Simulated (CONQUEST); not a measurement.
# AgO: geometry relaxation (part 3 of 3)

The same run, continued: AgO (4 atoms in the cell); Kohn-Sham DFT of a periodic cell, PBE with D2, PseudoDojo NC PBE, no spin polarisation (CONQUEST 1.3); 5×5×3 k-mesh, fermi-dirac of 0.1 eV. The structure derives from an entry of the Crystallography Open Database. It belongs to a series of runs on one base structure; here: atoms moved at random by about 0.02 A.

Geometry of the input (Å; fractional positions):
```
3.4054  0.0000  0.0000
0.0000  3.4054  0.0000
0.0000  0.0000  4.8160
Ag 0.4950  0.5044  0.4998
Ag 0.9950  0.0044  0.9998
O  0.4976  0.9988  0.7488
O  0.9976  0.4988  0.2488
```

The program's output, continued:
```
      force: Maximum force :        0.00047903(Ha/a0) on atom         1 in z direction
      force: Force Residual:        0.00041504 Ha/a0
      force: Total stress:         -1.05507240    -1.11607211    -1.02616274 GPa
      force: Average pressure:      1.06576909 GPa

      get_E_and_F: Change in energy during last step of electronic optimisation:  0.30903E-07

      safemin_full: exit after    5 iterations with enthalpy     -342.8882433941 Ha

      Simulation cell dimensions:     6.6079 a0 x     6.6293 a0 x     9.3570 a0

      Atomic coordinates (a0)
         Atom         X         Y         Z  Species
            1    3.3021    3.3160    4.6704        1
            2    6.6060    0.0014    9.3490        1
            3    3.3022    0.0012    6.9985        2
            4    6.6061    3.3158    2.3200        2

    GeomOpt - Iter:    4 MaxF:   0.00047903 Ha/a0 H:    -342.88824339 Ha MaxS:   0.11607211 GPa/
    Force Residual:              0.00041504 Ha/a0
    Maximum force:               0.00047903 Ha/a0
    Force tolerance:             0.00100000 Ha/a0
    Maximum stress:              0.11607211 GPa
    Stress tolerance:            0.20000000 GPa
    Change in stress:            0.08371936 GPa
    Enthalpy change:            -0.00001262 Ha
    Enthalpy tolerance:          0.00001000 Ha

      safemin_full: seeking bracketing triplet of points

          Harris-Foulkes Energy            :      -342.902188752956988 Ha
          Free Energy (E-TS)               :      -342.907072722555085 Ha
          Harris-Foulkes Energy            :      -342.902178708488691 Ha
          Free Energy (E-TS)               :      -342.907067980571128 Ha
          Harris-Foulkes Energy            :      -342.902184991746424 Ha
          Free Energy (E-TS)               :      -342.907067772363291 Ha
          Harris-Foulkes Energy            :      -342.902181485527763 Ha
          Free Energy (E-TS)               :      -342.907067925461718 Ha
          Harris-Foulkes Energy            :      -342.902181290897033 Ha
          Free Energy (E-TS)               :      -342.907067739656384 Ha
          Harris-Foulkes Energy            :      -342.902181012396966 Ha
          Free Energy (E-TS)               :      -342.907067330535767 Ha
          Harris-Foulkes Energy            :      -342.902181145488157 Ha
          Free Energy (E-TS)               :      -342.907067476527175 Ha
          Harris-Foulkes Energy            :      -342.902181096851109 Ha
          Free Energy (E-TS)               :      -342.907067429374763 Ha
      PulayMixSC: Reached SCF tolerance of  0.28518E-07 after      8 iterations
      | Number of electrons      =        50.000016
      | GS Energy as E-(1/2)TS   =      -342.904624263112964 Ha
      | Free Energy as E-TS      =      -342.907067429374763 Ha
      |* Harris-Foulkes energy   =      -342.902181096851109 Ha
      |* DFT total energy        =      -342.902181096845197 Ha
      get_E_and_F: Change in energy during last step of electronic optimisation:  0.48637E-07
          Harris-Foulkes Energy            :      -342.902183345038168 Ha
          Free Energy (E-TS)               :      -342.907069072280649 Ha
          Harris-Foulkes Energy            :      -342.902185153537175 Ha
          Free Energy (E-TS)               :      -342.907068241361173 Ha
          Harris-Foulkes Energy            :      -342.902182143303321 Ha
          Free Energy (E-TS)               :      -342.907068386786079 Ha
          Harris-Foulkes Energy            :      -342.902183725670056 Ha
          Free Energy (E-TS)               :      -342.907068146166296 Ha
          Harris-Foulkes Energy            :      -342.902183883548673 Ha
          Free Energy (E-TS)               :      -342.907068289910285 Ha
          Harris-Foulkes Energy            :      -342.902183632751246 Ha
          Free Energy (E-TS)               :      -342.907068105411781 Ha
          Harris-Foulkes Energy            :      -342.902183246728782 Ha
          Free Energy (E-TS)               :      -342.907067744424353 Ha
          Harris-Foulkes Energy            :      -342.902183787336980 Ha
          Free Energy (E-TS)               :      -342.907068260419464 Ha
      PulayMixSC: Reached SCF tolerance of  0.22524E-07 after      8 iterations
      | Number of electrons      =        50.000016
      | GS Energy as E-(1/2)TS   =      -342.904626023878222 Ha
      | Free Energy as E-TS      =      -342.907068260419464 Ha
      |* Harris-Foulkes energy   =      -342.902183787336980 Ha
      |* DFT total energy        =      -342.902183787336241 Ha
      get_E_and_F: Change in energy during last step of electronic optimisation: -0.54061E-06
          Harris-Foulkes Energy            :      -342.902183678245990 Ha
          Free Energy (E-TS)               :      -342.907068853442297 Ha
          Harris-Foulkes Energy            :      -342.902179969294821 Ha
          Free Energy (E-TS)               :      -342.907067743798791 Ha
          Harris-Foulkes Energy            :      -342.902183027867636 Ha
          Free Energy (E-TS)               :      -342.907067589066116 Ha
          Harris-Foulkes Energy            :      -342.902180919696889 Ha
          Free Energy (E-TS)               :      -342.907067306236172 Ha
          Harris-Foulkes Energy            :      -342.902181274932730 Ha
          Free Energy (E-TS)               :      -342.907067669271271 Ha
          Harris-Foulkes Energy            :      -342.902181051802700 Ha
          Free Energy (E-TS)               :      -342.907067379831744 Ha
          Harris-Foulkes Energy            :      -342.902181401022403 Ha
          Free Energy (E-TS)               :      -342.907067724603337 Ha
          Harris-Foulkes Energy            :      -342.902181083330618 Ha
          Free Energy (E-TS)               :      -342.907067416295888 Ha
      PulayMixSC: Reached SCF tolerance of  0.12619E-07 after      8 iterations
      | Number of electrons      =        50.000016
      | GS Energy as E-(1/2)TS   =      -342.904624249813253 Ha
      | Free Energy as E-TS      =      -342.907067416295888 Ha
      |* Harris-Foulkes energy   =      -342.902181083330618 Ha
      |* DFT total energy        =      -342.902181083329367 Ha
      get_E_and_F: Change in energy during last step of electronic optimisation:  0.31769E-06

      safemin_full: Interpolating minimum

          Harris-Foulkes Energy            :      -342.902182598862055 Ha
          Free Energy (E-TS)               :      -342.907068169851016 Ha
          Harris-Foulkes Energy            :      -342.902184205541516 Ha
          Free Energy (E-TS)               :      -342.907066288365343 Ha
          Harris-Foulkes Energy            :      -342.902179995138908 Ha
          Free Energy (E-TS)               :      -342.907066217673560 Ha
          Harris-Foulkes Energy            :      -342.902182561808445 Ha
          Free Energy (E-TS)               :      -342.907066374822307 Ha
          Harris-Foulkes Energy            :      -342.902182485030380 Ha
          Free Energy (E-TS)               :      -342.907066292159527 Ha
          Harris-Foulkes Energy            :      -342.902182183497985 Ha
          Free Energy (E-TS)               :      -342.907066088969884 Ha
      PulayMixSC: Reached SCF tolerance of  0.52186E-07 after      6 iterations
      | Number of electrons      =        50.000016
      | GS Energy as E-(1/2)TS   =      -342.904624136233963 Ha
      | Free Energy as E-TS      =      -342.907066088969884 Ha
      |* Harris-Foulkes energy   =      -342.902182183497985 Ha
      |* DFT total energy        =      -342.902182183471268 Ha

      force: Forces on atoms (Ha/a0)
      force:  Atom   X              Y              Z
      force:     1  -0.0001075747   0.0000320858  -0.0000004608
      force:     2  -0.0001075651   0.0000321295  -0.0000011120
      force:     3   0.0001134940  -0.0001020844  -0.0001278106
      force:     4   0.0001134596  -0.0001021040  -0.0001281036

      force: Maximum force :        0.00012810(Ha/a0) on atom         4 in z direction
      force: Force Residual:        0.00016167 Ha/a0
      force: Total stress:         -0.90963900    -1.18840192    -1.00305146 GPa
      force: Average pressure:      1.03369746 GPa

      get_E_and_F: Change in energy during last step of electronic optimisation:  0.30153E-06

      safemin_full: exit after    3 iterations with enthalpy     -342.8882459073 Ha

      Simulation cell dimensions:     6.6080 a0 x     6.6309 a0 x     9.3575 a0

      Atomic coordinates (a0)
         Atom         X         Y         Z  Species
            1    3.3045    3.3157    4.6740        1
            2    0.0005    0.0002    9.3528        1
            3    3.3028    0.0011    6.9959        2
            4    6.6068    3.3166    2.3171        2

    GeomOpt - Iter:    5 MaxF:   0.00012810 Ha/a0 H:    -342.88824591 Ha MaxS:   0.18840192 GPa/
    Force Residual:              0.00016167 Ha/a0
    Maximum force:               0.00012810 Ha/a0
    Force tolerance:             0.00100000 Ha/a0
    Maximum stress:              0.18840192 GPa
    Stress tolerance:            0.20000000 GPa
    Change in stress:            0.02592095 GPa
    Enthalpy change:            -0.00000251 Ha
    Enthalpy tolerance:          0.00001000 Ha

    GeomOpt converged in    5 iterations
    full_cg_run: Maximum stress below threshold:            0.18840192 GPa
    full_cg_run: Maximum force below threshold:             0.00012810 Ha/a0

    BIBLIOGRAPHY: Please consider citing the following references in the conquest.bib file

    CONQUEST:         Bowler2002pt, Miyazaki2004, Nakata2020
    Basis:            Bowler2019
    DM:               Bowler:2006xr
    Pseudopotentials: Hamann2013, Bowler2019
    Cell optimisation:Pfrommer1997
    XC functional:    Perdew1996
```

File coords.dat:
```
    6.4353229652     0.0000000000     0.0000000000
    0.0000000000     6.4353229652     0.0000000000
    0.0000000000     0.0000000000     9.1009210162
4
  0.4949975000   0.5044405000   0.4997725000 1 T T T
  0.9949975000   0.0044405000   0.9997725000 1 T T T
  0.4976200000   0.9987860000   0.7487520000 2 T T T
  0.9976200000   0.4987860000   0.2487520000 2 T T T
```

File coord_next.dat:
```
      6.60800602084809530      0.00000000000000000      0.00000000000000000
      0.00000000000000000      6.63091276125632856      0.00000000000000000
      0.00000000000000000      0.00000000000000000      9.35751773788240548
       4
      0.50008032430921390      0.50003342469202239      0.49949130711208850     1  T  T  T
      0.00008034981313146      0.00003340059743578      0.99949162035469807     1  T  T  T
      0.49982042323691023      0.00016678860379161      0.74762110884431088     2  T  T  T
      0.99982045183871182      0.50016679806444164      0.24762155645000858     2  T  T  T
```

Trajectory as extended XYZ (Å, eV, eV/Å), 6 frames, from step=0 to step=5:
```
4
Lattice="3.4054 0.0000 0.0000 0.0000 3.4054 0.0000 0.0000 0.0000 4.8160" Properties=species:S:1:pos:R:3:forces:R:3 step=0 energy=-9330.62658
Ag    1.6857    1.7178    2.4069    0.0994  -0.1766  -0.0426
Ag    3.3884    0.0151    4.8149    0.0994  -0.1766  -0.0426
O     1.6946    3.4013    3.6060   -0.0537   0.1499   0.0152
O     3.3973    1.6986    1.1980   -0.0537   0.1499   0.0152
4
Lattice="3.5035 0.0000 0.0000 0.0000 3.5096 0.0000 0.0000 0.0000 4.9578" Properties=species:S:1:pos:R:3:forces:R:3 step=1 energy=-9330.84246
Ag    1.7414    1.7576    2.4716    0.0111   0.0138   0.0379
Ag    3.4932    0.0027    4.9505    0.0111   0.0138   0.0379
O     1.7395    0.0066    3.7144    0.0668  -0.0532  -0.0335
O     3.4912    1.7614    1.2355    0.0668  -0.0532  -0.0335
4
Lattice="3.5025 0.0000 0.0000 0.0000 3.5046 0.0000 0.0000 0.0000 4.9538" Properties=species:S:1:pos:R:3:forces:R:3 step=2 energy=-9330.84301
Ag    1.7419    1.7561    2.4760    0.0210  -0.0109  -0.0283
Ag    3.4932    0.0038    4.9529    0.0210  -0.0109  -0.0284
O     1.7446    0.0022    3.7058    0.0213  -0.0005   0.0207
O     3.4959    1.7545    1.2288    0.0213  -0.0005   0.0207
4
Lattice="3.4973 0.0000 0.0000 0.0000 3.5057 0.0000 0.0000 0.0000 4.9509" Properties=species:S:1:pos:R:3:forces:R:3 step=3 energy=-9330.84295
Ag    1.7421    1.7559    2.4707    0.0301  -0.0139   0.0104
Ag    3.4907    0.0031    4.9462    0.0301  -0.0139   0.0104
O     1.7466    0.0004    3.7059   -0.0130   0.0102  -0.0167
O     3.4953    1.7532    1.2305   -0.0130   0.0102  -0.0166
4
Lattice="3.4967 0.0000 0.0000 0.0000 3.5081 0.0000 0.0000 0.0000 4.9515" Properties=species:S:1:pos:R:3:forces:R:3 step=4 energy=-9330.84353
Ag    1.7474    1.7548    2.4715    0.0061  -0.0051   0.0246
Ag    3.4957    0.0007    4.9473    0.0061  -0.0051   0.0246
O     1.7474    0.0006    3.7034    0.0031  -0.0028  -0.0150
O     3.4958    1.7547    1.2277    0.0031  -0.0028  -0.0150
4
Lattice="3.4968 0.0000 0.0000 0.0000 3.5089 0.0000 0.0000 0.0000 4.9518" Properties=species:S:1:pos:R:3:forces:R:3 step=5 energy=-9330.84372
Ag    1.7487    1.7546    2.4734   -0.0055   0.0016   0.0000
Ag    0.0003    0.0001    4.9493   -0.0055   0.0017  -0.0001
O     1.7478    0.0006    3.7021    0.0058  -0.0052  -0.0066
O     3.4962    1.7550    1.2262    0.0058  -0.0053  -0.0066
```

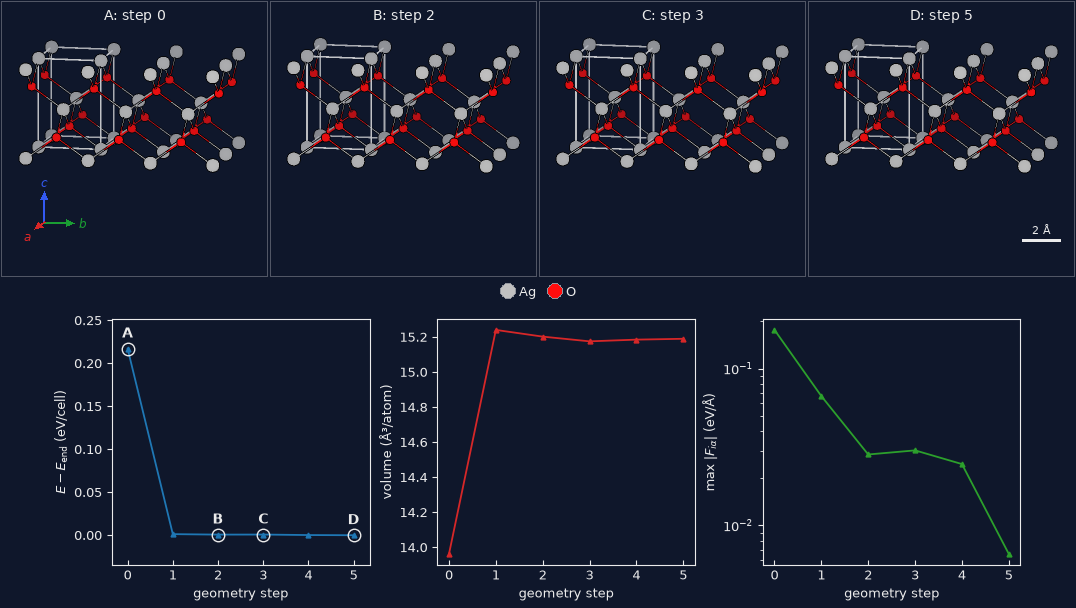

Frames of the relaxation (ball-and-stick view of the cell of the calculation, repeated 2 × 3 × 1, seen slightly off an axis) above the curves, on which the letters mark them (steps are counted from 0).

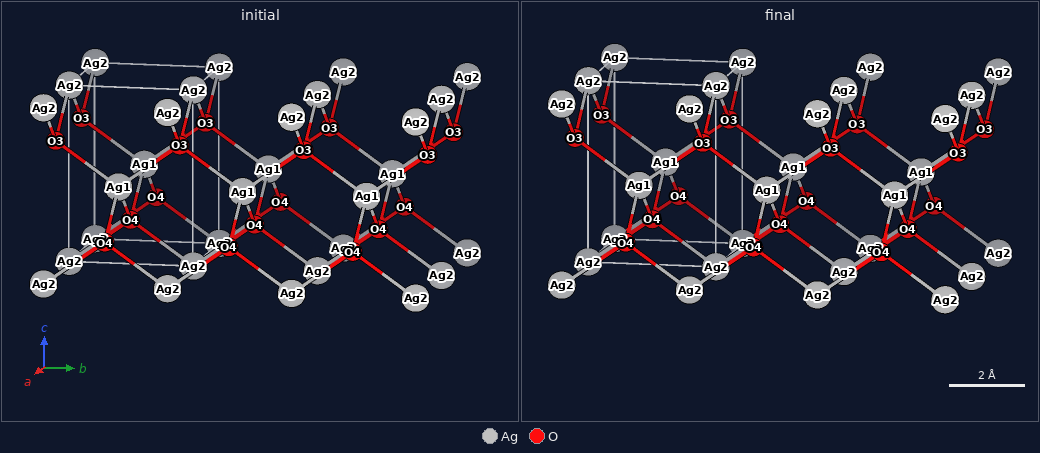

Before (left) and after (right) the relaxation, at one scale (ball-and-stick view of the cell of the calculation, repeated 2 × 3 × 1, seen slightly off an axis). The energy falls by 0.217 eV per cell of the calculation in 5 geometry steps. The largest force component goes from 0.18 to 0.0066 eV/Å. The largest moves relative to the cell, 0.012 Å, are those of Ag1, Ag2, O3 and O4. By element the largest moves are O 0.012 Å, Ag 0.012 Å. The volume changes by +8.8 %, with a 3.405 → 3.497 Å (+2.7 %), b 3.405 → 3.509 Å (+3.0 %), c 4.816 → 4.952 Å (+2.8 %). Among the contacts that change: Ag1–O3 2.067 → 2.142 Å, Ag1–O4 2.081 → 2.148 Å. The space group (tolerance 0.01 Å) goes from Cm (No. 8) to Imm2 (No. 44). (Atoms are counted from 1 in the order of the input.)

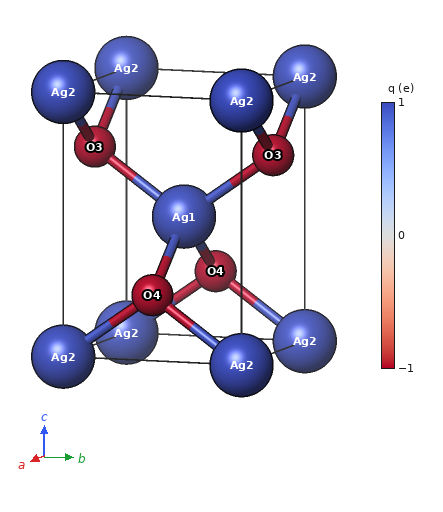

Mulliken charges, as the colour of each atom (ball-and-stick view of the cell of the calculation, seen slightly off an axis; atoms are numbered from 1 in the order of the input). By element: Ag +0.99 and O −0.99 e.

Cost: the PBE+D2 cell relaxation behind this took 3.6 min of wall time on one thread of Intel Xeon 6975P-C (Granite Rapids). Launch command: `OMP_NUM_THREADS=1 Conquest`. The host was shared, so the time is rough.
